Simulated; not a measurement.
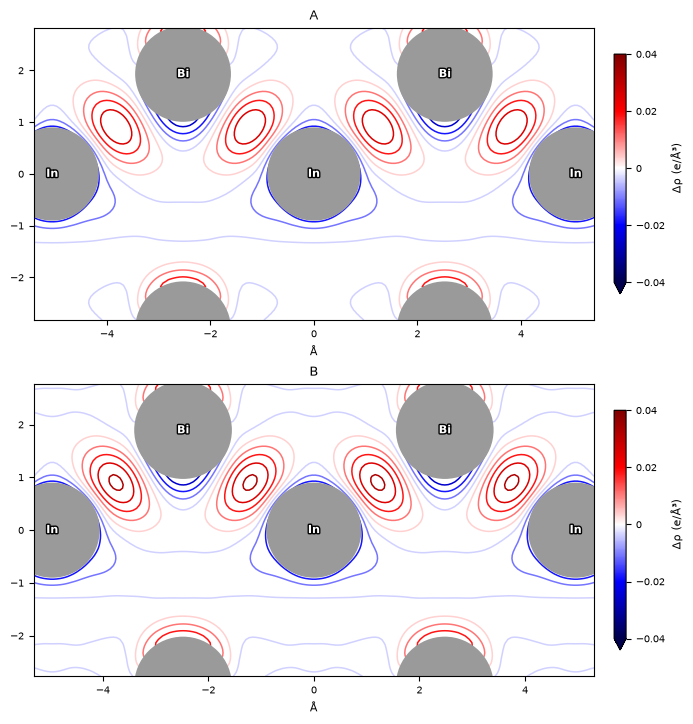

InBi: deformation density on the (100) plane of the conventional cell at two volumes, with the same fractional coordinates and one colour scale. Grey discs cover the cores. Panel A has 106 % of the volume of panel B.

Space group P4/nmm.

Method: DFT LDA, scalar-relativistic, plane waves, PAW.

How do bonds, bonding charge and pressure respond to this change of volume?

Answer. From B to A, Bi–In goes from 3.12 to 3.18 Å, and Δρ at its midpoint from +0.034 to +0.032 e/Å³.
- The pressure is −2.1 GPa in B and −4.3 GPa in A.
- The rearranged charge is 0.11 e an atom in B and 0.11 e in A.

Run times: 77 s (base cell) and 81 s (scaled cell), on 1 thread of Arm Neoverse N1 (shared host).
